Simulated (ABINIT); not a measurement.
## Positron calculation of Te (part 2 of 2)

Continued. System: Te (3 atoms in the cell). Method: Kohn-Sham DFT of a periodic cell, PBE, JTH PAW PBE v2.0, no spin polarisation (ABINIT 10.8.3); cutoff 299.33 eV, 5×5×4 k-mesh, fermi-dirac of 0.05 eV. The structure derives from an entry of the Crystallography Open Database.

Geometry of the input (Å; fractional positions):
```
4.4540  0.0000  0.0000
-2.2270  3.8573  0.0000
0.0000  0.0000  5.9240
Te 0.7310  0.7310  0.0000
Te -0.0000  0.2690  0.6667
Te 0.2690  0.0000  0.3333
```

### Output, continued
```
 Mean square residual over all n,k,spin=   22.104E-12; max=  30.992E-10
 reduced coordinates (array xred) for    3 atoms
       0.731000000000      0.731000000000      0.000000000000
      -0.000000000000      0.269000000000      0.666666666667
       0.269000000000      0.000000000000      0.333333333333
 rms dE/dt=  2.0104E-02; max dE/dt=  1.7410E-02; dE/dt below (all hartree)
    1       0.017410260997      0.017410260997      0.000000000000
    2       0.017410260997     -0.034820521994      0.000000000000
    3      -0.034820521994      0.017410260997      0.000000000000

 cartesian coordinates (angstrom) at end:
    1      1.62793699887950     2.81966959369816     0.00000000000000
    2     -0.59906299960190     1.03760755226375     3.94933333066004
    3      1.19812599918957     0.00000000000000     1.97466666533002

 cartesian forces (hartree/bohr) at end:
    1     -0.00206850322304    -0.00358275267783    -0.00000000000000
    2     -0.00206850322304     0.00358275267781    -0.00000000000000
    3      0.00413700644608     0.00000000000003    -0.00000000000000
 frms,max,avg= 2.3885018E-03 4.1370064E-03   0.000E+00  0.000E+00  0.000E+00 h/b

 cartesian forces (eV/Angstrom) at end:
    1     -0.10636671238236    -0.18423255007554    -0.00000000000000
    2     -0.10636671238236     0.18423255007408    -0.00000000000000
    3      0.21273342476472     0.00000000000146    -0.00000000000000
 frms,max,avg= 1.2282170E-01 2.1273342E-01   0.000E+00  0.000E+00  0.000E+00 e/A
 length scales=  8.416840159100  8.416840159200 11.194737562300 bohr
              =  4.453999996987  4.453999997040  5.923999995990 angstroms
 Fermi (or HOMO) energy (hartree) =  -0.25115   Average Vxc (hartree)=  -0.33595
 Eigenvalues (hartree) for nkpt=  17  k points:
 kpt#   1, nband= 13, wtk=  0.01000, kpt=  0.0000  0.0000  0.0000 (reduced coord)
  -0.76003   -0.63883   -0.63883   -0.37151   -0.36041   -0.36041   -0.32073   -0.32073
  -0.28975   -0.22082   -0.22082   -0.19858   -0.07083
      occupation numbers for kpt#   1
   2.00000    2.00000    2.00000    2.00000    2.00000    2.00000    2.00000    2.00000
   2.00000    0.00000    0.00000    0.00000    0.00000
 prteigrs : prtvol=0 or 1, do not print more k-points.

--- !EnergyTerms
iteration_state     : {dtset: 1, }
comment             : Components of total free energy in Hartree
kinetic             :  7.26742987989790E+00
hartree             :  1.59483960952789E+00
xc                  : -1.22054554503543E+01
Ewald energy        : -2.48073124697372E+01
psp_core            :  8.66148989148601E+00
local_psp           : -1.61447191587075E+00
PAW spherical_terms : -3.85817080645681E+00
internal            : -2.49616512615072E+01
'-kT*entropy'       : -1.00246645805621E-05
total_energy        : -2.49616612861718E+01
total_energy_eV     : -6.79241406599372E+02
...

--- !EnergyTermsDC
iteration_state     : {dtset: 1, }
comment             : '"Double-counting" decomposition of free energy'
band_energy         : -8.40374116570809E+00
Ewald energy        : -2.48073124697372E+01
psp_core            :  8.66148989148601E+00
xc_dc               : -4.76098077737461E+00
PAW spherical_terms :  4.34888981750147E+00
internal            : -2.49616547038324E+01
'-kT*entropy'       : -1.00246645805621E-05
total_energy_dc     : -2.49616647284969E+01
total_energy_dc_eV  : -6.79241500269811E+02
...

--- !EnergyTermsWithPAWCore
iteration_state     : {dtset: 1, }
comment             : 'Components of total free energy, including PAW core contributions'
Total energy        : -2.03837886963054E+04
Total energy DC     : -2.03837886997477E+04
Total energy (eV)   : -5.54671147371628E+05
Total energy DC (eV): -5.54671147465298E+05
...

 Cartesian components of stress tensor (hartree/bohr^3)
  sigma(1 1)= -4.52537033E-05  sigma(3 2)=  0.00000000E+00
  sigma(2 2)= -4.52537041E-05  sigma(3 1)=  0.00000000E+00
  sigma(3 3)= -6.24351674E-05  sigma(2 1)=  8.61929457E-14

-Cartesian components of stress tensor (GPa)         [Pressure=  1.4999E+00 GPa]
- sigma(1 1)= -1.33140992E+00  sigma(3 2)=  0.00000000E+00
- sigma(2 2)= -1.33140994E+00  sigma(3 1)=  0.00000000E+00
- sigma(3 3)= -1.83690604E+00  sigma(2 1)=  2.53588401E-09

================================================================================
== DATASET  2 ==================================================================

--- !DatasetInfo
iteration_state: {dtset: 2, }
dimensions: {natom: 3, nkpt: 1, mband: 1, nsppol: 1, nspinor: 1, nspden: 1, mpw: 603, }
cutoff_energies: {ecut:  11.0, pawecutdg:  22.0, }
electrons: {nelect:   1.00000000E+00, charge:   0.00000000E+00, occopt:   2.00000000E+00, tsmear:   1.00000000E-02, }
meta: {optdriver: 0, ionmov: 0, optcell: 0, iscf: 17, paral_kgb: 0, }
...

 mkfilename : getden/=0, take file _DEN from output of DATASET   1.

 Exchange-correlation functional for the present dataset will be:
  GGA: Perdew-Burke-Ernzerhof functional - ixc=11
  J.P.Perdew, K.Burke, M.Ernzerhof, PRL 77, 3865 (1996)

 Real(R)+Recip(G) space primitive vectors, cartesian coordinates (Bohr,Bohr^-1):
 R(1)=  8.4168402  0.0000000  0.0000000  G(1)=  0.1188094  0.0685947  0.0000000
 R(2)= -4.2084201  7.2891974  0.0000000  G(2)=  0.0000000  0.1371893  0.0000000
 R(3)=  0.0000000  0.0000000 11.1947376  G(3)=  0.0000000  0.0000000  0.0893277
 Unit cell volume ucvol=  6.8681964E+02 bohr^3
 Angles (23,13,12)=  9.00000000E+01  9.00000000E+01  1.20000000E+02 degrees

 Coarse grid specifications (used for wave-functions):

 getcut: wavevector=  0.0000  0.0000  0.0000  ngfft=  27  27  36
         ecut(hartree)=     11.000   => boxcut(ratio)=   2.07105

 Fine grid specifications (used for densities):

 getcut: wavevector=  0.0000  0.0000  0.0000  ngfft=  36  36  48
         ecut(hartree)=     22.000   => boxcut(ratio)=   2.02571

--- Pseudopotential description ------------------------------------------------
- pspini: atom type   1  psp file is ./Te.GGA_PBE-JTH.xml
 Pseudopotential format is: paw10
 basis_size (lnmax)=  4 (lmn_size=  8), orbitals=   0   0   1   1
 Spheres core radius: rc_sph= 2.31107438
 Shapefunction is SIN type: shapef(r)=[sin(pi*r/rshp)/(pi*r/rshp)]**2
 Radius for shape functions =  2.10488624
 Compensation charge density is not taken into account in XC energy/potential

--------------------------------------------------------------------------------

================================================================================

--- !BeginCycle
iteration_state: {dtset: 2, }
solver: {iscf: 17, nstep: 80, nline: 10, wfoptalg: 10, }
tolerances: {toldfe: 1.00E-07, }
...

     iter   Etot(hartree)      deltaE(h)  residm     nres2
 ETOT  1  -24.971381948387    -2.497E+01 1.016E-03 4.644E-02
 ETOT  2  -24.971952806204    -5.709E-04 3.390E-06 1.802E-02
 ETOT  3  -24.971959096568    -6.290E-06 4.285E-08 3.461E-04
 ETOT  4  -24.971959188829    -9.226E-08 4.449E-10 9.954E-05
 ETOT  5  -24.971959189737    -9.084E-10 7.227E-12 5.695E-06

 At SCF step    5, etot is converged :
  for the second time, diff in etot=  9.084E-10 < toldfe=  1.000E-07

--- !ResultsGS
iteration_state: {dtset: 2, }
comment   : Summary of ground state results
lattice_vectors:
- [  8.4168402,   0.0000000,   0.0000000, ]
- [ -4.2084201,   7.2891974,   0.0000000, ]
- [  0.0000000,   0.0000000,  11.1947376, ]
lattice_lengths: [   8.41684,    8.41684,   11.19474, ]
lattice_angles: [ 90.000,  90.000, 120.000, ] # degrees, (23, 13, 12)
lattice_volume:   6.8681964E+02
convergence: {deltae: -9.084E-10, res2:  5.695E-06, residm:  7.227E-12, diffor:  0.000E+00, }
etotal    :  -2.49719592E+01
entropy   :   0.00000000E+00
fermie    :  -1.02944612E-02
cartesian_stress_tensor: null
pressure_GPa: null
xred      :
- [  7.3100E-01,   7.3100E-01,   0.0000E+00, Te]
- [ -1.1460E-17,   2.6900E-01,   6.6667E-01, Te]
- [  2.6900E-01,   0.0000E+00,   3.3333E-01, Te]
cartesian_forces: null
force_length_stats: {min: null, max: null, mean: null, }
...

 Integrated electronic density in atomic spheres:
 ------------------------------------------------
 Atom  Sphere_radius  Integrated_density
    1        2.31107          0.01445007
    2        2.31107          0.01445007
    3        2.31107          0.01445007

--------------------------------------------------------------------------------
 Results for electron-positron annihilation:

 # Zero-positron density limit of Arponen and Pajanne fitted by Sterne & Kaiser
   Ref.: P.A. Sterne and J.H. Kaiser, Phys. Rev. B 43, 13892 (1991)
 # Enhancement factor of Sterne & Kaiser
   Ref.: P.A. Sterne and J.H. Kaiser, Phys. Rev. B 43, 13892 (1991)

 Positron lifetime                         (ps)   =  2.34308789E+02
 Positron lifetime with IPM for core elec. (ps)   =  2.39265669E+02
 Annihilation rate                         (ns-1) =  4.26787234E+00
 Annihilation rate with IPM for core elec. (ns-1) =  4.17945460E+00

 Annihilation rate core/valence decomposition:
   Core    contribution to ann.rate          (ns-1) =  3.03642908E-01
   Valence contribution to ann.rate          (ns-1) =  3.96422943E+00
   Core    contribution to ann.rate with IPM (ns-1) =  1.69060446E-01
   Valence contribution to ann.rate with IPM (ns-1) =  4.01039415E+00

 Annihilation rate PAW decomposition:
   Plane-wave contribution to ann.rate          (ns-1) =  4.49069489E+00
   Plane-wave valence contribution to ann.rate  (ns-1) =  4.05404046E+00
   On-site core contribution to ann.rate        (ns-1) = -1.33011518E-01
   On-site valence contribution to ann.rate     (ns-1) = -8.98110358E-02
   Plane-wave contribution to ann.rate with IPM (ns-1) =  4.32751852E+00
   Plane-wave core contrb. to ann.rate with IPM (ns-1) =  1.96349379E-01

      (*) IPM=Independent particle Model

================================================================================

 ----iterations are completed or convergence reached----

 Mean square residual over all n,k,spin=   72.270E-13; max=  72.270E-13
 reduced coordinates (array xred) for    3 atoms
       0.731000000000      0.731000000000      0.000000000000
      -0.000000000000      0.269000000000      0.666666666667
       0.269000000000      0.000000000000      0.333333333333
 rms dE/dt=  0.0000E+00; max dE/dt=  0.0000E+00; dE/dt below (all hartree)
    1       0.000000000000      0.000000000000      0.000000000000
    2       0.000000000000      0.000000000000      0.000000000000
    3       0.000000000000      0.000000000000      0.000000000000

 cartesian coordinates (angstrom) at end:
    1      1.62793699887950     2.81966959369816     0.00000000000000
    2     -0.59906299960190     1.03760755226375     3.94933333066004
    3      1.19812599918957     0.00000000000000     1.97466666533002
 length scales=  8.416840159100  8.416840159200 11.194737562300 bohr
              =  4.453999996987  4.453999997040  5.923999995990 angstroms
 Fermi (or HOMO) energy (hartree) =  -0.01029   Average Vxc (hartree)=  -0.31582
 Eigenvalues (hartree) for nkpt=   1  k points:
 kpt#   1, nband=  1, wtk=  1.00000, kpt=  0.0000  0.0000  0.0000 (reduced coord)
  -0.01029

--- !EnergyTerms
iteration_state     : {dtset: 2, }
comment             : Components of total free energy in Hartree
kinetic             :  1.16640069024116E-01
local_psp           :  1.36962637167241E-02
PAW spherical_terms :  6.69704256975994E-03
positronic          :  1.37033375310600E-01
electronic          : -2.49616647284969E+01
electron_positron_interaction: -1.46537644727903E-01
total_energy        : -2.49711689979142E+01
total_energy_eV     : -6.79500124615911E+02
...

--- !EnergyTermsDC
iteration_state     : {dtset: 2, }
comment             : '"Double-counting" decomposition of free energy'
band_energy         : -1.02944612400388E-02
PAW spherical_terms :  0.00000000000000E+00
electron_positron_dc:  1.46537644727526E-01
positronic          :  1.36243183487486E-01
electronic          : -2.49616647284969E+01
electron_positron_interaction: -1.46537644727903E-01
total_energy_dc     : -2.49719591897374E+01
total_energy_dc_eV  : -6.79521626830818E+02
...

== END DATASET(S) ==============================================================
================================================================================

 -outvars: echo values of variables after computation  --------
            acell      8.4168401591E+00  8.4168401592E+00  1.1194737562E+01 Bohr
           etotal1    -2.4961664728E+01
           etotal2    -2.4971959190E+01
            fcart1    -2.0685032230E-03 -3.5827526778E-03 -0.0000000000E+00
                      -2.0685032230E-03  3.5827526778E-03 -0.0000000000E+00
                       4.1370064461E-03  2.8377728845E-14 -0.0000000000E+00
            fcart2     9.9999999999E+99  9.9999999999E+99  9.9999999999E+99
                       9.9999999999E+99  9.9999999999E+99  9.9999999999E+99
                       9.9999999999E+99  9.9999999999E+99  9.9999999999E+99
            rprim      1.0000000000E+00  0.0000000000E+00  0.0000000000E+00
                      -5.0000000000E-01  8.6602540380E-01  0.0000000000E+00
                       0.0000000000E+00  0.0000000000E+00  1.0000000000E+00
           strten1    -4.5253703307E-05 -4.5253704057E-05 -6.2435167397E-05
                       0.0000000000E+00  0.0000000000E+00  8.6192945681E-14
           strten2     9.9999999999E+99  9.9999999999E+99  9.9999999999E+99
                       9.9999999999E+99  9.9999999999E+99  9.9999999999E+99
           xangst      1.6279369989E+00  2.8196695937E+00  0.0000000000E+00
                      -5.9906299960E-01  1.0376075523E+00  3.9493333307E+00
                       1.1981259992E+00  0.0000000000E+00  1.9746666653E+00
             xred      7.3100000000E-01  7.3100000000E-01  0.0000000000E+00
                      -1.1460398131E-17  2.6900000000E-01  6.6666666667E-01
                       2.6900000000E-01  0.0000000000E+00  3.3333333333E-01
 Calculation completed.
```

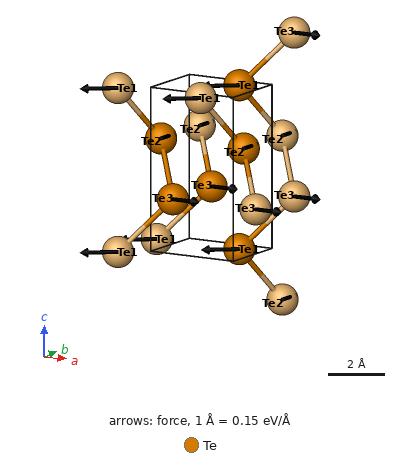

Forces on the atoms as black arrows (ball-and-stick view of the cell of the calculation, seen slightly off an axis; neighbours outside the cell are drawn fainter; atoms are numbered from 1 in the order of the input). The largest act on all 3 Te atoms (0.21 eV/Å). The geometry is not a stationary point of this energy.

Launch command: `abinit run.abi > log 2>&1`.
